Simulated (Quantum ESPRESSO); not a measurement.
Projected density-of-states run of Os (part 1 of 2)

System: Os (P-1, 2 atoms in the cell).
Method: Kohn-Sham DFT of a periodic cell, SOGGA, spin-orbit coupling, PseudoDojo 0.4 FR PBE stringent, no spin polarisation (Quantum ESPRESSO 7.5).

The structure derives from an entry of the Crystallography Open Database.

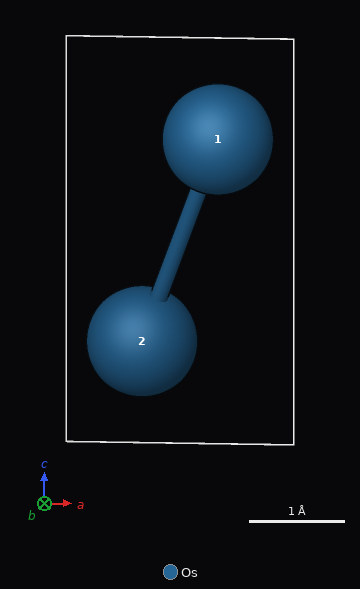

The structure (ball-and-stick view of the cell of the calculation, along the b axis; atoms are numbered from 1 in the order of the input). Near neighbours in the crystal (not all of them lie inside the picture): Os has 12 Os at 2.64 to 2.77 Å.

**Input file**
```
&CONTROL
  calculation = 'scf'
  prefix = 'pwscf'
  outdir = './tmp'
  pseudo_dir = './pseudo'
  tprnfor = .true.
  tstress = .true.
  disk_io = 'low'
/
&SYSTEM
  ibrav = 0
  nat = 2
  ntyp = 1
  ecutwfc = 74
  nbnd = 48
  input_dft = 'XC-000I-000I-150L-130L-000I-000I'
  occupations = 'smearing'
  smearing = 'mp'
  degauss = 0.00999582
  noncolin = .true.
  lspinorb = .true.
/
&ELECTRONS
  conv_thr = 4d-10
  electron_maxstep = 120
  mixing_beta = 0.5
/
ATOMIC_SPECIES
Os   190.2300 Os.upf
CELL_PARAMETERS angstrom
   2.7383840000    0.0216290000   -0.0180910000
  -1.3504610000    2.3805840000    0.0001690000
  -0.0285830000   -0.0161940000    4.2708940000
ATOMIC_POSITIONS crystal
Os     0.6666666667    0.3333333333    0.7500000000
Os     0.3333333333    0.6666666667    0.2500000000
K_POINTS automatic
4 4 2 0 0 0
```

**File pp_density.in**
```
&INPUTPP
  prefix = 'pwscf'
  outdir = './tmp'
  filplot = 'density.dat'
  plot_num = 0
/
&PLOT
  nfile = 1
  filepp(1) = 'density.dat'
  iflag = 3
  output_format = 6
  fileout = 'density.cube'
/
```

**File pp_potential.in**
```
&INPUTPP
  prefix = 'pwscf'
  outdir = './tmp'
  filplot = 'potential.dat'
  plot_num = 11
/
&PLOT
  nfile = 1
  filepp(1) = 'potential.dat'
  iflag = 3
  output_format = 6
  fileout = 'potential.cube'
/
```

**File nscf.in**
```
&CONTROL
  calculation = 'nscf'
  prefix = 'pwscf'
  outdir = './tmp'
  pseudo_dir = './pseudo'
  disk_io = 'low'
/
&SYSTEM
  ibrav = 0
  nat = 2
  ntyp = 1
  ecutwfc = 74
  nbnd = 48
  input_dft = 'XC-000I-000I-150L-130L-000I-000I'
  occupations = 'tetrahedra_opt'
  noncolin = .true.
  lspinorb = .true.
/
&ELECTRONS
  conv_thr = 1d-08
  electron_maxstep = 120
  mixing_beta = 0.5
/
ATOMIC_SPECIES
Os   190.2300 Os.upf
CELL_PARAMETERS angstrom
   2.7383840000    0.0216290000   -0.0180910000
  -1.3504610000    2.3805840000    0.0001690000
  -0.0285830000   -0.0161940000    4.2708940000
ATOMIC_POSITIONS crystal
Os     0.6666666667    0.3333333333    0.7500000000
Os     0.3333333333    0.6666666667    0.2500000000
K_POINTS automatic
6 6 3 0 0 0
```

**File projwfc.in**
```
&PROJWFC
  prefix = 'pwscf'
  outdir = './tmp'
  filpdos = 'p'
  Emin = 11
  Emax = 36
  DeltaE = 0.05
/
```

Command:
```bash
OMP_NUM_THREADS=1 pw.x -in pw.in > pw.out
OMP_NUM_THREADS=1 pp.x -in pp_density.in > pp_density.out
OMP_NUM_THREADS=1 pp.x -in pp_potential.in > pp_potential.out
OMP_NUM_THREADS=1 pw.x -in nscf.in > nscf.out
OMP_NUM_THREADS=1 projwfc.x -in projwfc.in > projwfc.out
```

**The program's output**
```
This program is part of the open-source Quantum ESPRESSO suite
     for quantum simulation of materials; please cite
         "P. Giannozzi et al., J. Phys.:Condens. Matter 21 395502 (2009);
         "P. Giannozzi et al., J. Phys.:Condens. Matter 29 465901 (2017);
         "P. Giannozzi et al., J. Chem. Phys. 152 154105 (2020);
          URL
     in publications or presentations arising from this work. More details at

     IMPORTANT: XC functional enforced from input :
     Exchange-correlation= XC-000I-000I-150L-130L-000I-000I
                           (   0   0 150 130   0   0   0)
     Any further DFT definition will be discarded
     Please, verify this is what you really want

     Message from routine setup:
     using ibrav=0 with symmetry is DISCOURAGED, use correct ibrav instead

     G-vector sticks info
     --------------------
     sticks:   dense  smooth     PW     G-vecs:    dense   smooth      PW
     Sum         555     555    187                16235    16235    3033

     Using Slab Decomposition

     bravais-lattice index     =            0
     lattice parameter (alat)  =       5.1751  a.u.
     unit-cell volume          =     188.7164 (a.u.)^3
     number of atoms/cell      =            2
     number of atomic types    =            1
     number of electrons       =        32.00
     number of Kohn-Sham states=           48
     kinetic-energy cutoff     =      74.0000  Ry
     charge density cutoff     =     296.0000  Ry
     scf convergence threshold =      4.0E-10
     mixing beta               =       0.5000
     number of iterations used =            8  plain     mixing
     Exchange-correlation= XC-000I-000I-150L-130L-000I-000I
                           (   0   0 150 130   0   0   0)
     Non magnetic calculation with spin-orbit

     celldm(1)=   5.175070  celldm(2)=   0.000000  celldm(3)=   0.000000
     celldm(4)=   0.000000  celldm(5)=   0.000000  celldm(6)=   0.000000

     crystal axes: (cart. coord. in units of alat)
               a(1) = (   0.999947   0.007898  -0.006606 )
               a(2) = (  -0.493134   0.869293   0.000062 )
               a(3) = (  -0.010437  -0.005913   1.559558 )

     reciprocal axes: (cart. coord. in units 2 pi/alat)
               b(1) = (  0.995650  0.564813  0.008805 )
               b(2) = ( -0.009017  1.145245  0.004282 )
               b(3) = (  0.004218  0.002347  0.641245 )

     PseudoPot. # 1 for Os read from file:
     Os.upf
     Pseudo is Norm-conserving + core correction, Zval = 16.0
     Generated using ONCVPSP code by D. R. Hamann
     Using radial grid of 1344 points, 14 beta functions with:
                l(1) =   0
                l(2) =   0
                l(3) =   1
                l(4) =   1
                l(5) =   1
                l(6) =   1
                l(7) =   2
                l(8) =   2
                l(9) =   2
               l(10) =   2
               l(11) =   3
               l(12) =   3
               l(13) =   3
               l(14) =   3

     atomic species   valence    mass     pseudopotential
     Os               16.00   190.23000     Os( 1.00)

      2 Sym. Ops., with inversion, found

   Cartesian axes

     site n.     atom                  positions (alat units)
         1        Os     tau(   1) = (   0.4944254   0.2905946   1.1652847  )
         2        Os     tau(   2) = (   0.0019505   0.5806829   0.3877285  )

     number of k points=    20  Methfessel-Paxton smearing, width (Ry)=  0.0100
                       cart. coord. in units 2pi/alat
        k(    1) = (   0.0000000   0.0000000   0.0000000), wk =   0.0312500
        k(    2) = (  -0.0021089  -0.0011736  -0.3206223), wk =   0.0312500
        k(    3) = (  -0.0022543   0.2863111   0.0010705), wk =   0.0625000
        k(    4) = (  -0.0043632   0.2851376  -0.3195518), wk =   0.0625000
        k(    5) = (   0.0045087  -0.5726223  -0.0021410), wk =   0.0312500
        k(    6) = (   0.0023998  -0.5737959  -0.3227633), wk =   0.0312500
        k(    7) = (   0.2489125   0.1412033   0.0022013), wk =   0.0625000
        k(    8) = (   0.2468036   0.1400297  -0.3184211), wk =   0.0625000
        k(    9) = (   0.2466582   0.4275144   0.0032718), wk =   0.0625000
        k(   10) = (   0.2445493   0.4263408  -0.3173505), wk =   0.0625000
        k(   11) = (   0.2534212  -0.4314190   0.0000602), wk =   0.0625000
        k(   12) = (   0.2513123  -0.4325926  -0.3205621), wk =   0.0625000
        k(   13) = (   0.2511669  -0.1451079   0.0011307), wk =   0.0625000
        k(   14) = (   0.2490579  -0.1462814  -0.3194916), wk =   0.0625000
        k(   15) = (  -0.4978250  -0.2824066  -0.0044025), wk =   0.0312500
        k(   16) = (  -0.4999339  -0.2835801  -0.3250248), wk =   0.0312500
        k(   17) = (  -0.5000794   0.0039046  -0.0033320), wk =   0.0625000
        k(   18) = (  -0.5021883   0.0027310  -0.3239543), wk =   0.0625000
        k(   19) = (  -0.4933163  -0.8550288  -0.0065435), wk =   0.0312500
        k(   20) = (  -0.4954252  -0.8562024  -0.3271659), wk =   0.0312500

     Dense  grid:    16235 G-vectors     FFT dimensions: (  30,  30,  45)

     WARNING: libxc functional with ID  130 depends
      on external parameters: check the user_guide of
      QE if you need to modify them or to check their
      default values.

     Initial potential from superposition of free atoms

     starting charge      31.9996, renormalised to      32.0000
     Starting wfcs are   40 randomized atomic wfcs +    8 random wfcs

     Self-consistent Calculation

     iteration #  1     ecut=    74.00 Ry     beta= 0.50
     Davidson diagonalization with overlap
     ethr =  1.00E-02,  avg # of iterations =  3.8

     Threshold (ethr) on eigenvalues was too large:
     Diagonalizing with lowered threshold

     Davidson diagonalization with overlap
     ethr =  2.87E-04,  avg # of iterations =  1.8

     total energy              =    -404.55509283 Ry
     estimated scf accuracy    <       0.09541504 Ry

     iteration #  2     ecut=    74.00 Ry     beta= 0.50
     Davidson diagonalization with overlap
     ethr =  2.98E-04,  avg # of iterations =  2.2

     total energy              =    -404.57143996 Ry
     estimated scf accuracy    <       0.00152306 Ry

     iteration #  3     ecut=    74.00 Ry     beta= 0.50
     Davidson diagonalization with overlap
     ethr =  4.76E-06,  avg # of iterations =  3.8

     total energy              =    -404.57146957 Ry
     estimated scf accuracy    <       0.00029865 Ry

     iteration #  4     ecut=    74.00 Ry     beta= 0.50
     Davidson diagonalization with overlap
     ethr =  9.33E-07,  avg # of iterations =  1.1

     total energy              =    -404.57148008 Ry
     estimated scf accuracy    <       0.00000536 Ry

     iteration #  5     ecut=    74.00 Ry     beta= 0.50
     Davidson diagonalization with overlap
     ethr =  1.67E-08,  avg # of iterations =  2.0

     total energy              =    -404.57148103 Ry
     estimated scf accuracy    <       0.00000081 Ry

     iteration #  6     ecut=    74.00 Ry     beta= 0.50
     Davidson diagonalization with overlap
     ethr =  2.55E-09,  avg # of iterations =  2.0

     total energy              =    -404.57148112 Ry
     estimated scf accuracy    <       0.00000008 Ry

     iteration #  7     ecut=    74.00 Ry     beta= 0.50
     Davidson diagonalization with overlap
     ethr =  2.48E-10,  avg # of iterations =  2.0

     total energy              =    -404.57148114 Ry
     estimated scf accuracy    <       0.00000002 Ry

     iteration #  8     ecut=    74.00 Ry     beta= 0.50
     Davidson diagonalization with overlap
     ethr =  4.90E-11,  avg # of iterations =  2.0

     End of self-consistent calculation

          k = 0.0000 0.0000 0.0000 (  1997 PWs)   bands (ev):

   -60.1407 -60.1407 -60.0129 -60.0129 -28.5278 -28.5278 -28.2004 -28.2004
   -16.8122 -16.8122 -16.0318 -16.0318 -15.7957 -15.7957 -15.7162 -15.7162
    15.1151  15.1151  18.3175  18.3175  22.6232  22.6232  23.2766  23.2766
    23.4008  23.4008  23.5167  23.5167  24.4155  24.4155  24.5431  24.5431
    24.8700  24.8700  26.1357  26.1357  27.6044  27.6044  28.2200  28.2200
    35.4464  35.4464  39.2443  39.2443  41.9835  41.9835  43.2113  43.2113

          k =-0.0021-0.0012-0.3206 (  2030 PWs)   bands (ev):

   -60.0772 -60.0772 -60.0770 -60.0770 -28.3632 -28.3632 -28.3630 -28.3630
   -16.2904 -16.2904 -16.2902 -16.2902 -15.9124 -15.9124 -15.9121 -15.9121
    17.6261  17.6261  17.6268  17.6268  22.4108  22.4108  22.4167  22.4167
    22.5583  22.5583  22.5595  22.5595  23.2318  23.2318  23.2379  23.2379
    27.0223  27.0223  27.0716  27.0716  27.3558  27.3558  27.3986  27.3986
    38.9593  38.9593  38.9606  38.9606  43.4620  43.4620  43.4679  43.4679

          k =-0.0023 0.2863 0.0011 (  2015 PWs)   bands (ev):

   -60.0980 -60.0980 -60.0023 -60.0023 -28.5552 -28.5552 -28.3172 -28.3172
   -16.7540 -16.7540 -16.2706 -16.2706 -16.1639 -16.1639 -15.8422 -15.8422
    17.2503  17.2503  19.5438  19.5438  21.4731  21.4731  21.6414  21.6414
    22.8622  22.8622  23.4855  23.4855  24.1809  24.1809  25.1758  25.1758
    25.6863  25.6863  26.0647  26.0647  28.7273  28.7273  33.6779  33.6779
    34.9771  34.9771  39.6741  39.6741  41.5499  41.5499  42.3380  42.3380

          k =-0.0044 0.2851-0.3196 (  2026 PWs)   bands (ev):

   -60.0516 -60.0516 -60.0490 -60.0490 -28.4396 -28.4396 -28.4343 -28.4343
   -16.4930 -16.4930 -16.4786 -16.4786 -16.0424 -16.0424 -16.0290 -16.0290
    18.9439  18.9439  18.9773  18.9773  21.2283  21.2283  21.2460  21.2460
    22.8362  22.8362  22.9231  22.9231  24.2967  24.2967  24.3416  24.3416
    27.1156  27.1156  27.1612  27.1612  28.0925  28.0925  28.1906  28.1906
    40.0039  40.0039  40.0831  40.0831  42.2597  42.2597  42.3439  42.3439

          k = 0.0045-0.5726-0.0021 (  2018 PWs)   bands (ev):

   -60.0453 -60.0453 -60.0014 -60.0014 -28.5595 -28.5595 -28.4597 -28.4597
   -16.6400 -16.6400 -16.6240 -16.6240 -16.4105 -16.4105 -15.9930 -15.9930
    18.8685  18.8685  19.0576  19.0576  19.6481  19.6481  22.4095  22.4095
    22.9971  22.9971  23.6223  23.6223  24.4258  24.4258  28.1341  28.1341
    28.5583  28.5583  29.2026  29.2026  30.6634  30.6634  31.7673  31.7673
    34.9632  34.9632  37.2731  37.2731  38.4821  38.4821  38.6006  38.6006

          k = 0.0024-0.5738-0.3228 (  2046 PWs)   bands (ev):

   -60.0253 -60.0253 -60.0215 -60.0215 -28.5156 -28.5156 -28.5084 -28.5084
   -16.7394 -16.7394 -16.7305 -16.7305 -16.0973 -16.0973 -16.0789 -16.0789
    18.6061  18.6061  18.6240  18.6240  20.8011  20.8011  20.8379  20.8379
    24.8268  24.8268  24.8543  24.8543  25.8338  25.8338  25.9009  25.9009
    28.4186  28.4186  28.4751  28.4751  29.5230  29.5230  29.5255  29.5255
    35.0910  35.0910  35.2196  35.2196  41.9135  41.9135  42.1098  42.1098

          k = 0.2489 0.1412 0.0022 (  2019 PWs)   bands (ev):

   -60.0981 -60.0981 -60.0024 -60.0024 -28.5550 -28.5550 -28.3170 -28.3170
   -16.7541 -16.7541 -16.2697 -16.2697 -16.1639 -16.1639 -15.8412 -15.8412
    17.2481  17.2481  19.5406  19.5406  21.4649  21.4649  21.6450  21.6450
    22.8753  22.8753  23.4748  23.4748  24.1800  24.1800  25.1817  25.1817
    25.6841  25.6841  26.0701  26.0701  28.7355  28.7355  33.6545  33.6545
    34.9900  34.9900  39.6587  39.6587  41.5557  41.5557  42.3504  42.3504

          k = 0.2468 0.1400-0.3184 (  2027 PWs)   bands (ev):

   -60.0532 -60.0532 -60.0476 -60.0476 -28.4423 -28.4423 -28.4311 -28.4311
   -16.4985 -16.4985 -16.4734 -16.4734 -16.0449 -16.0449 -16.0243 -16.0243
    18.9255  18.9255  18.9912  18.9912  21.2243  21.2243  21.2475  21.2475
    22.7939  22.7939  22.9617  22.9617  24.2924  24.2924  24.3522  24.3522
    27.1089  27.1089  27.1879  27.1879  28.0371  28.0371  28.2338  28.2338
    39.9466  39.9466  40.1247  40.1247  42.2188  42.2188  42.3700  42.3700

          k = 0.2467 0.4275 0.0033 (  2033 PWs)   bands (ev):

   -60.0457 -60.0457 -60.0014 -60.0014 -28.5610 -28.5610 -28.4554 -28.4554
   -16.6211 -16.6211 -16.5325 -16.5325 -16.4225 -16.4225 -16.1084 -16.1084
    19.7807  19.7807  19.8699  19.8699  20.6307  20.6307  20.9132  20.9132
    22.3432  22.3432  23.3655  23.3655  24.2735  24.2735  26.6421  26.6421
    28.2268  28.2268  28.5993  28.5993  29.8292  29.8292  33.4279  33.4279
    34.9861  34.9861  36.3049  36.3049  38.9799  38.9799  41.4430  41.4430

          k = 0.2445 0.4263-0.3174 (  2027 PWs)   bands (ev):

   -60.0266 -60.0266 -60.0204 -60.0204 -28.5168 -28.5168 -28.5043 -28.5043
   -16.7801 -16.7801 -16.5504 -16.5504 -16.2818 -16.2818 -16.0514 -16.0514
    19.6044  19.6044  19.7271  19.7271  21.5373  21.5373  21.6510  21.6510
    22.4413  22.4413  22.5253  22.5253  24.3244  24.3244  24.7951  24.7951
    28.3941  28.3941  28.4311  28.4311  30.8838  30.8838  30.9867  30.9867
    37.0277  37.0277  37.2533  37.2533  39.9287  39.9287  40.1143  40.1143

          k = 0.2534-0.4314 0.0001 (  2033 PWs)   bands (ev):

   -60.0420 -60.0420 -60.0002 -60.0002 -28.5634 -28.5634 -28.4633 -28.4633
   -16.6275 -16.6275 -16.5520 -16.5520 -16.4266 -16.4266 -16.1158 -16.1158
    19.7770  19.7770  19.8701  19.8701  20.6001  20.6001  20.9121  20.9121
    22.2298  22.2298  23.4356  23.4356  24.2649  24.2649  26.6590  26.6590
    28.2720  28.2720  28.6127  28.6127  30.1522  30.1522  33.5313  33.5313
    34.9727  34.9727  36.3630  36.3630  39.0558  39.0558  41.2439  41.2439

          k = 0.2513-0.4326-0.3206 (  2026 PWs)   bands (ev):
```

The Quantum ESPRESSO run behind this (2 atoms in its input) took 2.5 min (wall time) on one thread of Arm Neoverse V2. The host was shared with other jobs.
